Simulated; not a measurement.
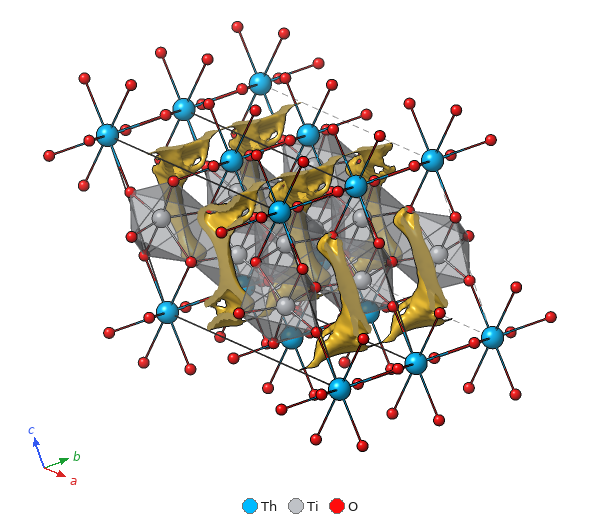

Bond-valence mismatch map for Li+ in ThTi2O6 (C2/m, No. 12): the yellow surface encloses the points where |V − 1| < 0.1 v.u. (1×2×1 cells, view from a free direction). Pale faces close the region where the drawn box cuts it.

At each point the valence sum V of a Li+ ion is computed from the anions within 5 Å (s = exp((R0 − d)/b), R0 fitted to published crystal structures with b = 0.37 Å; R0: Li+–O 1.449 Å). Points too close to the other cations are excluded (2.3 Å from Th, 2.1 Å from Ti). Li+ is a guest here, not part of the formula. This is an empirical screen for pathways, not an energy calculation.

Origin of the cell: the geometry relaxed at fixed volume with DFT PBE, scalar-relativistic, plane waves, PAW.

```cif
data_structure
_symmetry_space_group_name_H-M 'C2/m'
_symmetry_Int_Tables_number 12
_cell_length_a 9.9468
_cell_length_b 3.8410
_cell_length_c 7.0867
_cell_angle_alpha 90.000
_cell_angle_beta 119.268
_cell_angle_gamma 90.000
_cell_volume 236.19
loop_
_atom_site_label
_atom_site_type_symbol
_atom_site_symmetry_multiplicity
_atom_site_Wyckoff_symbol
_atom_site_fract_x
_atom_site_fract_y
_atom_site_fract_z
_atom_site_occupancy
Th1 Th 2 a 0.00000 0.00000 0.00000 1
Ti1 Ti 4 i 0.82335 0.00000 0.39262 1
O1 O 4 i 0.77858 0.50000 0.40471 1
O2 O 4 i 0.97495 0.00000 0.31044 1
O3 O 4 i 0.65446 0.00000 0.10958 1
```

**How are the low-mismatch regions connected?**

The regions form a two-dimensional network in layers parallel to (20-1).

**At which mismatch do paths open?**

Already below about 0.06 v.u. the regions form a two-dimensional network in layers parallel to (20-1). No third dimension opens below 0.7 v.u. These are grid estimates, good to about 0.1 v.u.

Run time: the PBE fixed-volume relaxation behind this (9 atoms in its input) took 6.4 s on 8 threads (processor not recorded). Launch command: `dft run input.yaml --threads 8 --pin off --max-ram 12288MiB --backend cpu --events-out ev --progress --plain --runs-dir out`. The program was a development build.
